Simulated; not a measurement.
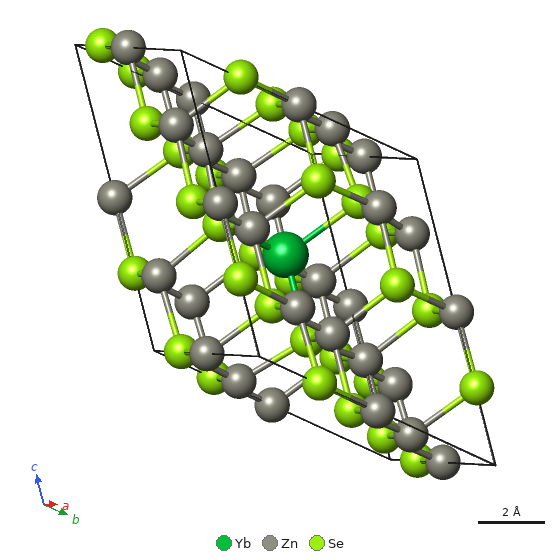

Shown here is a ball-and-stick view of the crystal, taken from a general direction. The box is the supercell; atoms on or close to its faces, edges and corners are drawn wherever they repeat. The host is ZnSe, in a cell of 32 sites, and the cell is neutral.

**Name the defect and give its surroundings.**

Ytterbium on a zinc site (a substitutional impurity). It is bonded to four Se in a tetrahedral arrangement at about 2.8 Å.

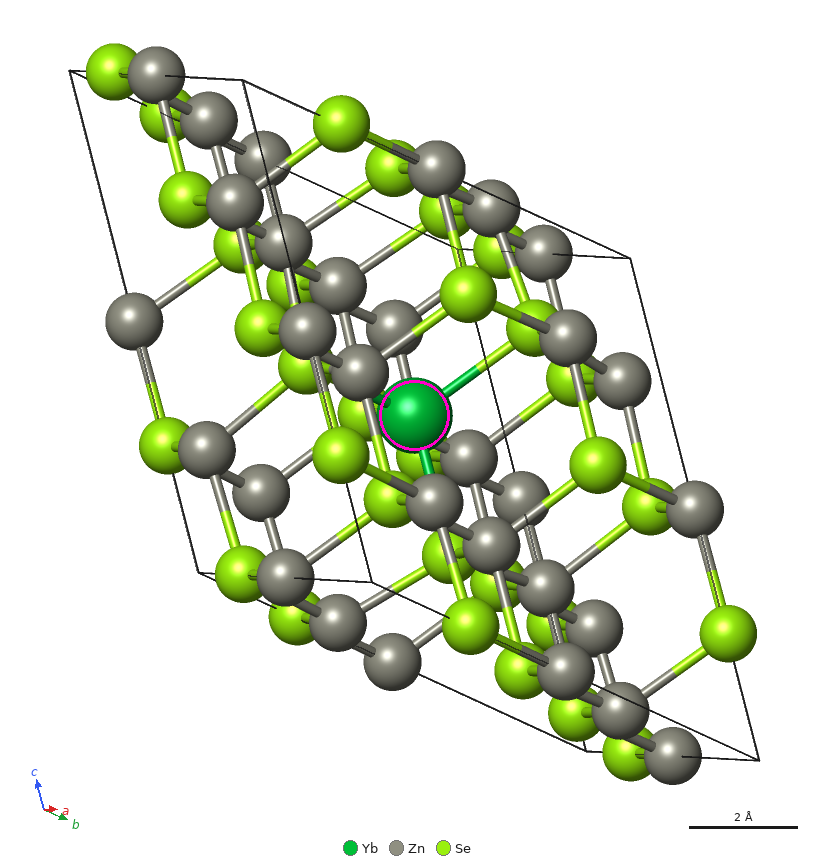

The same cell with a ring at the defect's site.

The atoms were relaxed in the host's cell with DFT PBE+U, scalar-relativistic, plane waves, PAW.

Time and hardware: the PBE+U relaxation behind this (32 atoms in its input) needed 66 s of wall time on 8 threads of Arm Neoverse V2, with a peak memory of 2.5 GiB. The machine was shared, and the program was a development build.
